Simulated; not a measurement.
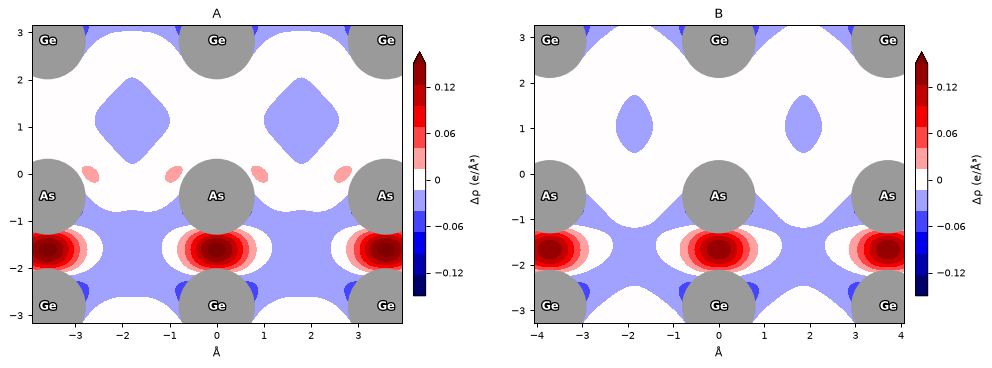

GeAs: deformation density on the (010) plane of the conventional cell at two volumes, with the same fractional coordinates and one colour scale. Grey discs cover the cores. Panel A has 90 % of the volume of panel B.

Space group I4mm; not relaxed (largest force 0.7 eV/Å).

Computed with an electronic-structure code, DFT PBEsol, scalar-relativistic, plane waves, PAW.

**What changes between the database cell and the scaled one?**

From B to A, As–Ge goes from 2.41 to 2.33 Å, and Δρ at its midpoint from +0.14 to +0.16 e/Å³. The pressure is 0 GPa in B and 11 GPa in A. Bader charges in B: Ge +0.36 and As −0.36 e; in A: Ge +0.39 and As −0.39 e. The rearranged charge is 0.16 e an atom in B and 0.17 e in A. The scaled cell isn't relaxed: forces reach 1.1 eV/Å.

Run times: 39 s (base cell) and 39 s (scaled cell), on 1 thread of Arm Neoverse V1, with other jobs on the host.
